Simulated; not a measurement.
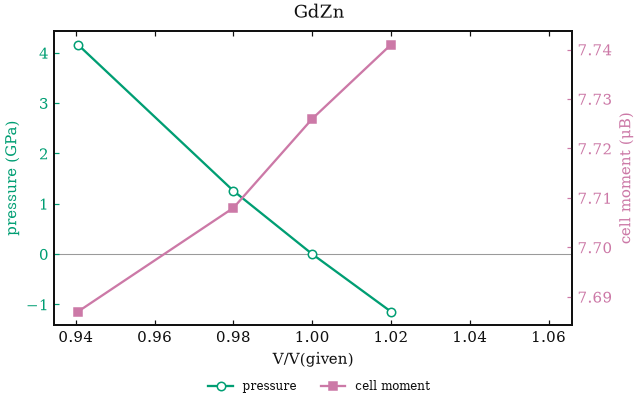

The plot gives the computed pressure and cell moment against V/V(given) for GdZn, space group Pm-3m (No. 221).

Starting cell:
```xyz
2
Lattice="3.5839 0.0000 0.0000 0.0000 3.5839 0.0000 0.0000 0.0000 3.5839" Properties=species:S:1:pos:R:3 pbc="T T T"
Gd    0.0000    0.0000    0.0000
Zn    1.7919    1.7919    1.7919
```

How it was computed, with an electronic-structure code: periodic Kohn-Sham DFT of a crystal at fixed atoms, scaled to the stated factor times the given cell; pressure positive in compression. Level: r2SCAN, collinear spin. The state reached is ferromagnetic.

```json
{"setting": "method", "value": "all-electron LAPW"}
{"setting": "relativity", "value": "scalar"}
{"setting": "k mesh", "value": "11×11×11"}
{"setting": "occupations", "value": "Fermi–Dirac"}
{"setting": "smearing width", "value": "0.03 eV"}
{"setting": "basis error target", "value": "1 (meV/atom)"}
{"setting": "nucleus", "value": "Gaussian"}
```

V(given) is 23.02 Å³/atom.

The point at V/V(given) 1.060 is left out of the plot. What does the calculation give there?

```
V/V(given)  pressure (GPa)  cell moment (μB)
     1.060          -3.139             7.756
```

Limits of the calculation: no spin-orbit coupling on heavy atoms; open f shell, the state may not be the lowest.

Time and hardware: 5 timed runs behind this (inputs of 2 atoms) took 76 to 90 s of wall time each (median 83 s), on one thread (processor not recorded). The program was a development build.
